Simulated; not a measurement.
# SrZn2Ge2 (I4/mmm): reference runs

How does SrZn2Ge2 come out in PBE? The cell is run as given and disturbed.

Program: an electronic-structure code. These are calculated values, not measurements. Logs are shortened: lines on timing, memory, paths and dates and some standing lists are left out, and cuts for length are marked.

### 1 The structure

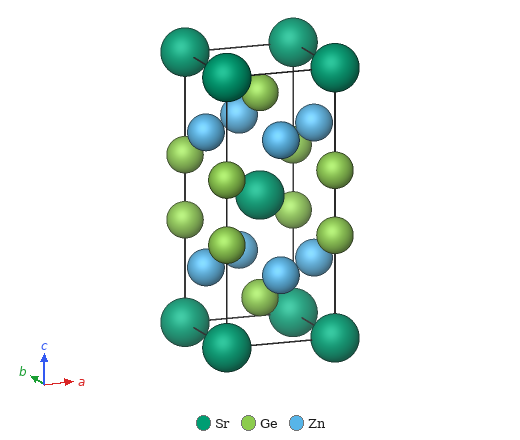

The structure, seen slightly off an axis (strontium teal, germanium green, zinc blue).

The cell comes from a database or a generator and needn't be the stable form of this composition.

### 2 Single point, PBE

The input, input.yaml:

```yaml
crystal:
  lattice:
    - [-2.1949245787, 2.1949245787, 5.2624946394]
    - [2.1949245787, -2.1949245787, 5.2624946394]
    - [2.1949245787, 2.1949245787, -5.2624946394]
  atoms:
    - { symbol: Sr, position: [0.0, 0.0, 0.0] }
    - { symbol: Ge, position: [0.37958527, 0.37958527, 0.0] }
    - { symbol: Ge, position: [0.62041473, 0.62041473, 0.0] }
    - { symbol: Zn, position: [0.75, 0.25, 0.5] }
    - { symbol: Zn, position: [0.25, 0.75, 0.5] }
hamiltonian:
  xc: pbe
  pseudopotentials: { kind: paw }
kpoints:
  mp_grid: { grid: [9, 9, 9] }
scf:
  occupations: { method: fermi_dirac, width: 0.05 }
output:
  forces: true
  stress: true
  eigenvalues: true
  write_density: true
  write_potential: true
  elf: true
  volumetric_format: npy
```

Potentials or basis: built-in PAW.

Started as:

```sh
> dft run input.yaml --threads 2 --pin off --max-ram 5120MiB --backend cpu --events-out ev --progress --plain --runs-dir out
```

Output:

```text
Warning: RAYON_NUM_THREADS=2 ignored (pool sized by the plan → 2); use --threads N
Engine: dft, aarch64-unknown-linux-gnu
Pseudopotentials: kind: paw
Pseudopotential: Sr, paw, valence charge 10, recommended cutoff 420 eV (normal), Sr.paw
Pseudopotential: Ge, paw, valence charge 14, recommended cutoff 420 eV (normal), Ge.paw
Pseudopotential: Zn, paw, valence charge 12, recommended cutoff 420 eV (normal), Zn.paw
Functional definition: PBE
  parameter kappa = 0.804
  parameter beta = 0.06672455060314922
  exchange = pbe_x(kappa = kappa, mu = beta*pi^2/3)
  correlation = pbe_c(beta = beta)
Crystal: 5 atoms, lattice volume = 101.412 Å³
Basis set: ecut = 420 eV, 1993 PW (Γ), exchange–correlation on 90×90×90 points (8 copies of the dense FFT grid, shifted against one another)
Bands: 38, of which v1, the nominal top of the filled ones, is band 31 counted from 1 (30 counted from 0)
Symmetry: 16 space group operations
Space group: I4/mmm (ITA 139), of the structure as read, at distance tolerance 4.7e-5 Å
k-points: 75 of 729
Non-local potential: Sr, projectors of the file, l = 0: 3, l = 1: 2, l = 2: 2
Non-local potential: Ge, projectors of the file, l = 0: 2, l = 1: 2, l = 2: 3, l = 3: 1
Non-local potential: Zn, projectors of the file, l = 0: 2, l = 1: 2, l = 2: 3, l = 3: 1
PAW form: soft (Blöchl's): semilocal exchange-correlation on the pseudo side does not see the compensation charge
PAW one-centre angular grid: Sr, 110 points (default); XC on 64 Gauss nodes
PAW one-centre angular grid: Ge, 590 points (default); XC on 64 Gauss nodes
PAW one-centre angular grid: Zn, 590 points (default); XC on 64 Gauss nodes
Initial density: superposition of atomic densities (neutral atoms: chi_scale 0, normalization atom), corrected by the library's trained network
Initial wavefunctions: pseudopotential atomic-orbital guess
Functional: x = pbe(κ = 0.804, μ = 0.2195149727645171), c = pbe(β = 0.06672455060314922)
SCF iter   1: F=—  HF=-18774.057564 eV  |F-HF|=—  |Δ(HF+E_count)|=         —  Δρ=1.90e-3  dr2=6.25e-3  ethr=1.77e-3  ⟨swp⟩=8.0  Hψ=13674  notcnv=0  defer=18
preconditioner: auto → Kerker (q_TF=auto, 2.513 Å⁻¹)  [metal: Δε(μ)=0.008 eV  Ē_g=16.561 eV  σ=0.050 eV  W_gap=0.04  n_scr=32 (ndim 8)  ℏωp=28.6 eV  f_vac=0.000  D(μ)=1.19/eV (n_scr^D=2)]
SCF iter   2: F=—  HF=-18774.057929 eV  |F-HF|=—  |Δ(HF+E_count)|=   3.65e-4  Δρ=1.25e-3  dr2=2.48e-3  ethr=1.01e-5  ⟨swp⟩=2.6  Hψ=6157  notcnv=0  defer=37
SCF iter   3: F=—  HF=-18774.057851 eV  |F-HF|=—  |Δ(HF+E_count)|=   7.84e-5  Δρ=8.16e-4  dr2=7.95e-4  ethr=4.00e-6  ⟨swp⟩=2.0  Hψ=4979  notcnv=0  defer=37
SCF iter   4: F=—  HF=-18774.057677 eV  |F-HF|=—  |Δ(HF+E_count)|=   1.74e-4  Δρ=3.76e-4  dr2=1.26e-4  ethr=1.28e-6  ⟨swp⟩=2.0  Hψ=5013  notcnv=0  defer=37
SCF iter   5: F=—  HF=-18774.057660 eV  |F-HF|=—  |Δ(HF+E_count)|=   1.62e-5  Δρ=1.72e-4  dr2=3.15e-5  ethr=2.04e-7  ⟨swp⟩=2.0  Hψ=4981  notcnv=0  defer=37
SCF iter   6: F=—  HF=-18774.057698 eV  |F-HF|=—  |Δ(HF+E_count)|=   3.76e-5  Δρ=7.45e-5  dr2=1.06e-5  ethr=5.08e-8  ⟨swp⟩=2.0  Hψ=4891  notcnv=0  defer=37
SCF iter   7: F=—  HF=-18774.057698 eV  |F-HF|=—  |Δ(HF+E_count)|=   5.06e-7  Δρ=1.89e-5  dr2=9.56e-7  ethr=1.70e-8  ⟨swp⟩=2.0  Hψ=3140  notcnv=0  defer=37
SCF iter   8: F=-18774.057698 eV  HF=-18774.057698 eV  |F-HF|=1.32e-8  |Δ(HF+E_count)|=   4.59e-8  Δρ=4.89e-6  dr2=4.79e-8  ethr=1.61e-10  ⟨swp⟩=12.1  Hψ=23508  notcnv=0
SCF 1 converged in 8 iterations: F = -18774.057698 eV  dr2 = 4.79e-8
SCF converged after 8 iterations
Free energy (F): -18774.057698 eV
Harris-Foulkes:  -18774.057698 eV  (|F-HF|=1.32e-8)
Internal energy: -18774.048120 eV  (E = F + TS)
E sigma→0 (E₀):  -18774.052909 eV
Entropy (-TS):   -0.009579 eV (-1.916 meV/atom)
Fermi energy:    10.523719 eV
--- Per-component energies (eV) ---
  E_band       = -237.310601
  E_kinetic    = 732.230731
  E_local      = -8856.426332  (includes V_loc(G=0)·N_el)
  E_nonlocal   = 2258.965611
  E_hartree    = 3737.772354
  E_xc         = -601.516696
  E_vxc        = -398.750164  (∫ρ·V_xc dr)
  E_paw        = -10383.321402  (= ΣΔE_a)
  E_vpaw       = -1448.880302  (= ΣTr[D̂ρ^β])
  E_aug_tail   = -0.000149  (compensation charges beyond the density's cutoff)
  E_ewald      = -5661.752237
  E_smearing   = -0.009579  (= −TS)
  E_closure    = 0.000000  (closes the sum)
  Σ components = -18774.057698   (vs F -18774.057698, Δ=0.00e0)
--- Forces (eV/Å), atoms counted from 1 ---
  atom   1  Sr     0.00000000     0.00000000     0.00000000
  atom   2  Ge     0.00000000     0.00000000     0.01336035
  atom   3  Ge    -0.00000000     0.00000000    -0.01336035
  atom   4  Zn     0.00000000    -0.00000000     0.00000000
  atom   5  Zn    -0.00000000    -0.00000000    -0.00000000
  max |Σ_I F_I| component: 1.21e-17 eV/Å
--- Stress (GPa, compression-positive) ---
        1.920701       0.000000      -0.000000
        0.000000       1.920701      -0.000000
       -0.000000       0.000000       2.248999
  P = ⅓ Tr σ = 2.0301 GPa (20.301 kbar)
--- Band table (eV; the first three rows and the last of 75) ---
  k-point 0: bands = ["-25.2163", "-14.1623", "-14.0891", "-14.0891", "-14.0223", "-14.0223", "-14.0185", "-14.0121", "-14.0113", "-14.0009", "-13.9836", "-7.3348", "-7.2309", "-7.2309", "-0.8484", "1.7320", "2.6177", "2.6221", "2.7103", "2.7103", "2.9580", "2.9580", "3.0336", "3.0404", "3.2210", "4.1676", "5.1992", "8.1150", "8.1150", "10.0047", "10.0758", "10.0758", "10.5107", "11.9568", "12.6071", "14.0978", "15.1199", "15.9644"]
  k-point 1: bands = ["-25.2154", "-14.1622", "-14.0895", "-14.0892", "-14.0225", "-14.0220", "-14.0181", "-14.0122", "-14.0108", "-14.0011", "-13.9833", "-7.3317", "-7.2486", "-7.2416", "-0.6821", "1.7479", "2.6175", "2.6757", "2.7120", "2.7392", "2.9081", "2.9621", "3.0200", "3.0219", "3.1680", "4.1486", "5.2256", "7.2809", "8.1204", "9.2133", "9.2246", "11.2434", "11.6821", "12.2245", "13.2668", "14.7442", "14.9465", "15.4488"]
  k-point 2: bands = ["-25.2130", "-14.1622", "-14.0908", "-14.0894", "-14.0230", "-14.0211", "-14.0172", "-14.0124", "-14.0095", "-14.0019", "-13.9825", "-7.3240", "-7.2856", "-7.2688", "-0.2590", "1.7906", "2.5954", "2.7491", "2.8104", "2.8131", "2.8210", "2.9455", "2.9718", "2.9814", "3.0594", "4.0658", "5.1836", "6.2952", "8.1416", "8.3093", "8.4549", "12.9955", "13.0956", "13.3139", "13.3858", "13.4892", "14.0295", "14.7998"]
  k-point 74: bands = ["-25.2157", "-14.1635", "-14.0921", "-14.0920", "-14.0200", "-14.0193", "-14.0192", "-14.0100", "-14.0093", "-14.0032", "-13.9818", "-7.3592", "-7.2480", "-7.2299", "0.3127", "0.4193", "2.6294", "2.6836", "2.7102", "2.7140", "2.8785", "2.9443", "2.9751", "3.0083", "3.0297", "3.1945", "6.9781", "7.8995", "9.3373", "9.7028", "10.1131", "11.1536", "11.5232", "11.6234", "13.1365", "13.6409", "13.9130", "14.2622"]
```

It took 13 s on 2 threads of Arm Neoverse V1, shared host; peak memory 0.56 GiB.

Results:

* Free energy: -18774.0577 eV
* Pressure: 2.0 GPa
* Largest force: 0.013 eV/Å
* Band gap on the k mesh: none (metal or under the smearing width)

Forces in eV/Å, atoms in the order of the input:
```
Sr   0.000  0.000  0.000
Ge   0.000  0.000  0.013
Ge   0.000  0.000 -0.013
Zn   0.000  0.000  0.000
Zn   0.000  0.000  0.000
```

Axes a, b and c in the maps are those of the conventional cell.

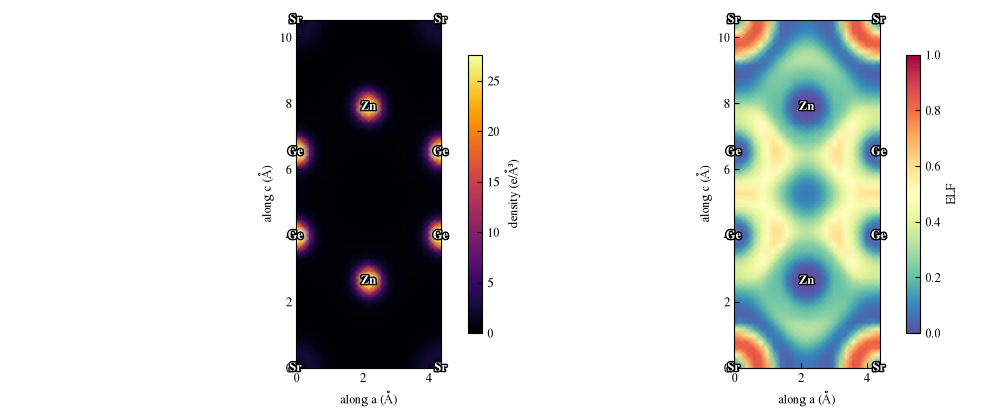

Density (left) and ELF (right) in the ac plane at y = 0.000 (fractional), which holds Sr and Ge and Zn. Only atoms in the plane are labelled; the density scale stops at 27.60 e/Å³. Both are smooth PAW fields of the valence electrons: close to the nuclei they are not physical.

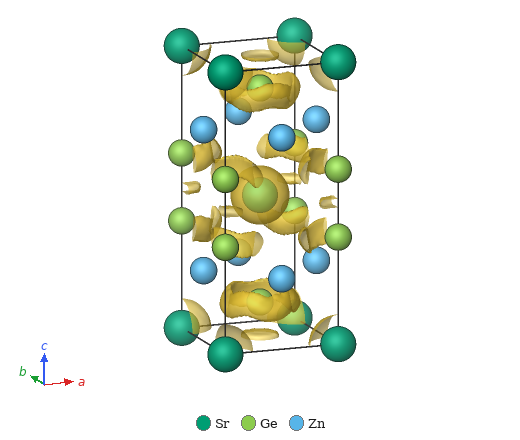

Surface of ELF = 0.55, just under the lower of the main maxima, in one cell; it is cut at the cell's faces.

ELF peaks at 0.62 on the Ge–Ge line, 1.3 Å from Ge; 0.61 beside Ge, off the lines to its neighbours, 1.3 Å from Ge.

### 3 Single point, PBE (atoms moved at random, drawn with an rms of 0.05 Å)

The input, input.yaml:

```yaml
crystal:
  lattice:
    - [-2.1949245787, 2.1949245787, 5.2624946394]
    - [2.1949245787, -2.1949245787, 5.2624946394]
    - [2.1949245787, 2.1949245787, -5.2624946394]
  atoms:
    - { symbol: Sr, position: [-0.007235, 0.005312, -0.001523] }
    - { symbol: Ge, position: [0.382814, 0.376189, 0.001443] }
    - { symbol: Ge, position: [0.618517, 0.633308, 0.008432] }
    - { symbol: Zn, position: [0.740647, 0.248233, 0.498099] }
    - { symbol: Zn, position: [0.248799, 0.742522, 0.494292] }
hamiltonian:
  xc: pbe
  pseudopotentials: { kind: paw }
kpoints:
  mp_grid: { grid: [9, 9, 9] }
scf:
  occupations: { method: fermi_dirac, width: 0.05 }
output:
  forces: true
  stress: true
  eigenvalues: true
```

Potentials or basis: built-in PAW.

Started as:

```sh
> dft run input.yaml --threads 2 --pin off --max-ram 5120MiB --backend cpu --events-out ev --progress --plain --runs-dir out
```

Output:

```text
Warning: RAYON_NUM_THREADS=2 ignored (pool sized by the plan → 2); use --threads N
[... 10 set-up lines as earlier in the session ...]
Crystal: 5 atoms, lattice volume = 101.412 Å³
Basis set: ecut = 420 eV, 1993 PW (Γ), exchange–correlation on 90×90×90 points (8 copies of the dense FFT grid, shifted against one another)
Bands: 38, of which v1, the nominal top of the filled ones, is band 31 counted from 1 (30 counted from 0)
Symmetry: 1 space group operations
Space group: P1 (ITA 1), of the structure as read, at distance tolerance 4.7e-5 Å
k-points: 365 of 729 (time reversal used)
[... 10 set-up lines as earlier in the session ...]
SCF iter   1: F=—  HF=-18774.041048 eV  |F-HF|=—  |Δ(HF+E_count)|=         —  Δρ=1.89e-3  dr2=6.13e-3  ethr=1.77e-3  ⟨swp⟩=7.8  Hψ=66201  notcnv=0  defer=93
preconditioner: auto → Kerker (q_TF=auto, 2.513 Å⁻¹)  [metal: Δε(μ)=0.005 eV  Ē_g=16.563 eV  σ=0.050 eV  W_gap=0.03  n_scr=32 (ndim 8)  ℏωp=28.6 eV  f_vac=0.000  D(μ)=1.14/eV (n_scr^D=2)]
SCF iter   2: F=—  HF=-18774.041390 eV  |F-HF|=—  |Δ(HF+E_count)|=   3.41e-4  Δρ=1.25e-3  dr2=2.43e-3  ethr=9.89e-6  ⟨swp⟩=2.8  Hψ=31239  notcnv=0  defer=190
SCF iter   3: F=—  HF=-18774.041311 eV  |F-HF|=—  |Δ(HF+E_count)|=   7.87e-5  Δρ=7.98e-4  dr2=7.62e-4  ethr=3.92e-6  ⟨swp⟩=2.0  Hψ=24211  notcnv=0  defer=190
SCF iter   4: F=—  HF=-18774.041143 eV  |F-HF|=—  |Δ(HF+E_count)|=   1.68e-4  Δρ=3.77e-4  dr2=1.25e-4  ethr=1.23e-6  ⟨swp⟩=2.0  Hψ=24334  notcnv=0  defer=190
SCF iter   5: F=—  HF=-18774.041125 eV  |F-HF|=—  |Δ(HF+E_count)|=   1.84e-5  Δρ=1.74e-4  dr2=3.15e-5  ethr=2.02e-7  ⟨swp⟩=2.0  Hψ=24203  notcnv=0  defer=190
SCF iter   6: F=—  HF=-18774.041164 eV  |F-HF|=—  |Δ(HF+E_count)|=   3.95e-5  Δρ=7.40e-5  dr2=1.02e-5  ethr=5.07e-8  ⟨swp⟩=2.0  Hψ=23489  notcnv=0  defer=190
SCF iter   7: F=—  HF=-18774.041164 eV  |F-HF|=—  |Δ(HF+E_count)|=   5.15e-7  Δρ=1.91e-5  dr2=9.44e-7  ethr=1.64e-8  ⟨swp⟩=2.0  Hψ=15218  notcnv=0  defer=190
SCF iter   8: F=-18774.041164 eV  HF=-18774.041164 eV  |F-HF|=1.60e-8  |Δ(HF+E_count)|=   4.42e-8  Δρ=4.90e-6  dr2=4.76e-8  ethr=1.61e-10  ⟨swp⟩=7.7  Hψ=68508  notcnv=0
SCF 1 converged in 8 iterations: F = -18774.041164 eV  dr2 = 4.76e-8
SCF converged after 8 iterations
Free energy (F): -18774.041164 eV
Harris-Foulkes:  -18774.041164 eV  (|F-HF|=1.60e-8)
Internal energy: -18774.031853 eV  (E = F + TS)
E sigma→0 (E₀):  -18774.036509 eV
Entropy (-TS):   -0.009311 eV (-1.862 meV/atom)
Fermi energy:    10.512595 eV
--- Per-component energies (eV) ---
  E_band       = -237.522952
  E_kinetic    = 732.267388
  E_local      = -8865.717763  (includes V_loc(G=0)·N_el)
  E_nonlocal   = 2258.828353
  E_hartree    = 3742.251317
  E_xc         = -601.570208
  E_vxc        = -398.818612  (∫ρ·V_xc dr)
  E_paw        = -10383.158427  (= ΣΔE_a)
  E_vpaw       = -1448.590218  (= ΣTr[D̂ρ^β])
  E_aug_tail   = -0.000152  (compensation charges beyond the density's cutoff)
  E_ewald      = -5656.932361
  E_smearing   = -0.009311  (= −TS)
  E_closure    = -0.000000  (closes the sum)
  Σ components = -18774.041164   (vs F -18774.041164, Δ=0.00e0)
--- Forces (eV/Å), atoms counted from 1 ---
  atom   1  Sr    -0.03269318     0.09664186    -0.08973589
  atom   2  Ge    -0.05206191    -0.17685089     0.03869223
  atom   3  Ge    -0.12377661     0.04092701    -0.30357681
  atom   4  Zn     0.16713924     0.14732920     0.23654090
  atom   5  Zn     0.04139410    -0.10804609     0.11806829
  max |Σ_I F_I| component: 1.13e-5 eV/Å
--- Stress (GPa, compression-positive) ---
        2.235636      -0.003027      -0.102652
       -0.003027       2.006392      -0.079254
       -0.102652      -0.079254       2.155260
  P = ⅓ Tr σ = 2.1324 GPa (21.324 kbar)
--- Band table (eV; the first three rows and the last of 365) ---
  k-point 0: bands = ["-25.2197", "-14.1573", "-14.0963", "-14.0959", "-14.0437", "-14.0339", "-14.0106", "-14.0104", "-13.9816", "-13.9812", "-13.9737", "-7.3384", "-7.2348", "-7.2319", "-0.8473", "1.7050", "2.6040", "2.6148", "2.6941", "2.7005", "2.9434", "2.9470", "3.0209", "3.0290", "3.2092", "4.1622", "5.2504", "8.0731", "8.0911", "9.9300", "10.1059", "10.1538", "10.5413", "11.9129", "12.6078", "14.1091", "15.1398", "15.9479"]
  k-point 1: bands = ["-25.2187", "-14.1572", "-14.0965", "-14.0961", "-14.0433", "-14.0341", "-14.0107", "-14.0102", "-13.9812", "-13.9808", "-13.9739", "-7.3353", "-7.2511", "-7.2437", "-0.6804", "1.7211", "2.6045", "2.6656", "2.6997", "2.7268", "2.8948", "2.9499", "3.0048", "3.0129", "3.1564", "4.1414", "5.2774", "7.2499", "8.0878", "9.2177", "9.2714", "11.2198", "11.7049", "12.1871", "13.2717", "14.7573", "14.9627", "15.4272"]
  k-point 2: bands = ["-25.2164", "-14.1572", "-14.0975", "-14.0964", "-14.0423", "-14.0345", "-14.0112", "-14.0096", "-13.9802", "-13.9800", "-13.9744", "-7.3276", "-7.2877", "-7.2710", "-0.2540", "1.7644", "2.5811", "2.7386", "2.7901", "2.8062", "2.8089", "2.9310", "2.9603", "2.9706", "3.0485", "4.0540", "5.2314", "6.2669", "8.0981", "8.3388", "8.4838", "12.9601", "13.0940", "13.2964", "13.3848", "13.5165", "14.0100", "14.8214"]
  k-point 364: bands = ["-25.2151", "-14.1572", "-14.0977", "-14.0974", "-14.0417", "-14.0346", "-14.0105", "-14.0096", "-13.9796", "-13.9793", "-13.9747", "-7.3311", "-7.3193", "-7.2678", "0.1034", "1.6566", "2.6005", "2.7630", "2.8122", "2.8401", "2.8555", "2.8845", "2.9356", "2.9611", "3.0120", "3.5979", "5.5230", "6.0344", "7.3996", "8.4612", "8.8687", "11.6542", "12.8806", "13.3537", "13.8449", "14.3797", "14.7252", "15.3050"]
```

It took 73 s on 2 threads of Arm Neoverse V1, shared host; peak memory 1.2 GiB.

What came out:

```yaml
Free_energy: -18774.0412 eV
Pressure: 2.1 GPa
Largest_force: 0.330 eV/Å
Band_gap_on_the_k_mesh: none (metal or under the smearing width)
```

Forces on the atoms (eV/Å):
```
Sr  -0.033  0.097 -0.090
Ge  -0.052 -0.177  0.039
Ge  -0.124  0.041 -0.304
Zn   0.167  0.147  0.237
Zn   0.041 -0.108  0.118
```

Stress tensor (GPa, compression positive):
```
 2.24  0.00 -0.10
 0.00  2.01 -0.08
-0.10 -0.08  2.16
```

Levels at points of the mesh, in eV from the Fermi level:
| k point | band 28 | band 29 | band 30 | band 31 | band 32 | band 33 | band 34 | band 35 |
| --- | --- | --- | --- | --- | --- | --- | --- | --- |
| (0.00, 0.00, 0.00) | -2.44 | -2.42 | -0.58 | -0.41 | -0.36 | 0.03 | 1.40 | 2.10 |
